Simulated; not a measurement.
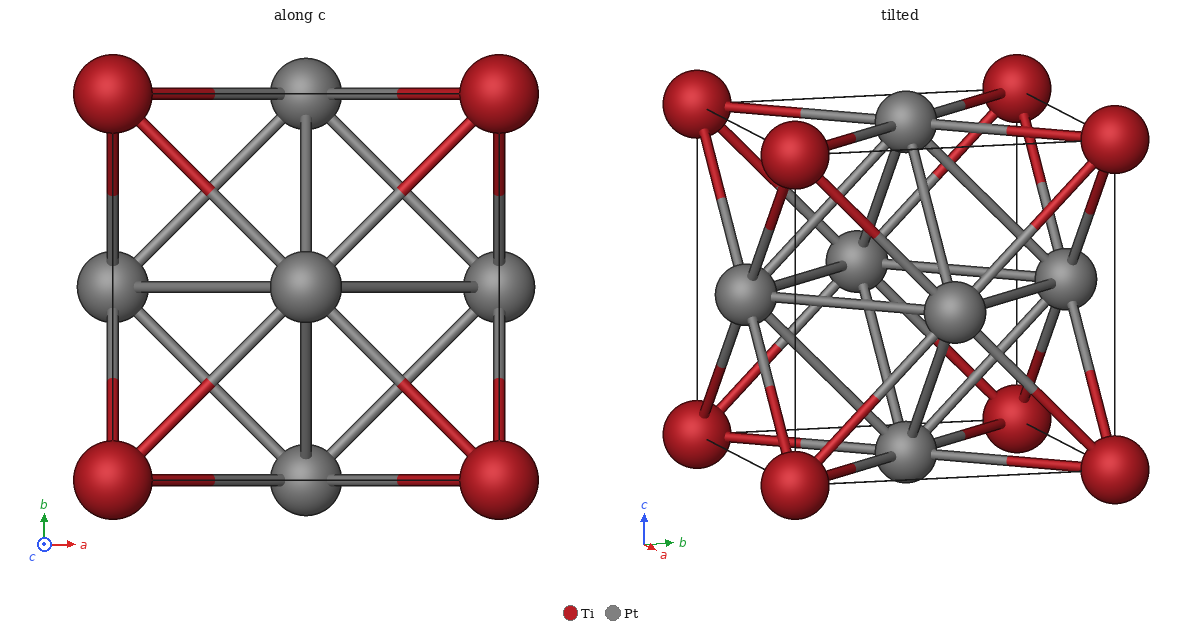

We look at a ball-and-stick model of the crystal along the c axis and slightly off an axis. The edges of the conventional unit cell are marked.

TiPt3, space group Pm-3m (No. 221), a = 4.03 Å, b = 4.03 Å, c = 4.03 Å, α = 90.00°, β = 90.00°, γ = 90.00°.

Level of theory: DFT PBEsol, scalar-relativistic, plane waves, PAW. Settings were wavefunction cutoff 420 eV, the zone sampled with 12×12×12 points, Gaussian smearing of 0.1 eV, no spin polarisation.

What is the band gap, if any?

No gap: in this calculation bands cross the Fermi level.

How far is the cell from zero pressure?

The computed pressure is -19.9 GPa (stretched: it would shrink).

Provenance: a structure based on an entry of the Crystallography Open Database. The cell was then strained or its atoms displaced on purpose. An electronic-structure calculation with the program was run on it.

At this level of theory the run's own cell isn't at rest (stretched, at -20 GPa), so its distances can differ from those at equilibrium, the more so the softer the solid.

The PBEsol single point behind this (4 atoms in its input) needed 11 s (wall time) on one thread of Arm Neoverse V2, with a peak memory of 0.42 GiB. Launch command: `dft run input.yaml --threads 1 --pin off --max-ram 2560MiB --backend cpu --events-out ev --progress --plain --runs-dir out`. The host was shared, so the time is rough. The program was a development build.
